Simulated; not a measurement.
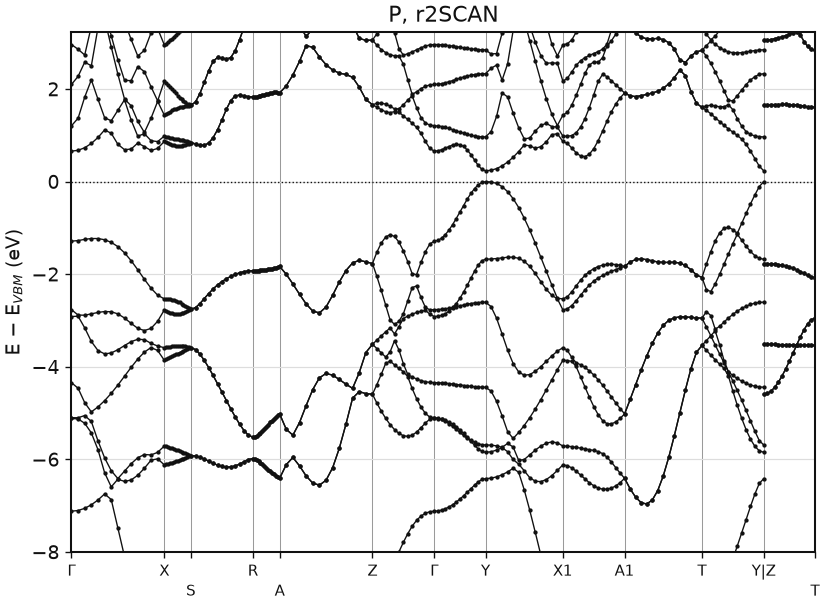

Write a caption that states what the plot shows.

Band structure of P, space group Cmce (No. 64), 4 atoms in the primitive cell (a = 5.71 Å, b = 5.71 Å, c = 4.54 Å, α = 90.00°, β = 90.00°, γ = 146.44°). Computed with an electronic-structure code: r2SCAN, built-in PAW, no spin polarisation, no spin-orbit coupling, 8×8×6 k mesh, 500 eV cutoff. Energies are counted from the top of the valence band.

The material is gapped. The gap along this path is 0.23 eV and direct: both edges lie at Y. The top valence level at Y is a single band, not degenerate (spin aside). The top valence band spans 2.8 eV and the lowest conduction band 2.7 eV. The direct gaps are 3.75 eV at R, 3.75 eV at A1 and 3.40 eV at X.

The PAW data sets were made with another functional. LDA, GGA and most meta-GGA functionals understate gaps. In reduced coordinates of the cell that was run, X is (0.273, 0.273, 0), S is (0, 0.5, 0), R is (0, 0.5, 0.5), A is (0.273, 0.273, 0.5), Z is (0, 0, 0.5), Y is (−0.5, 0.5, 0), X1 is (−0.273, 0.727, 0), A1 is (−0.273, 0.727, 0.5) and T is (−0.5, 0.5, 0.5).

The r2SCAN band structure behind this (4 atoms in its input) needed 14 s of wall time on 2 threads of Arm Neoverse V2, with a peak memory of 0.73 GiB. Command: `dft run input.yaml --threads 2 --pin off --max-ram 5632MiB --backend cpu --events-out ev --progress --plain --runs-dir out`. The host was shared, so the time is rough. The program was a development build.
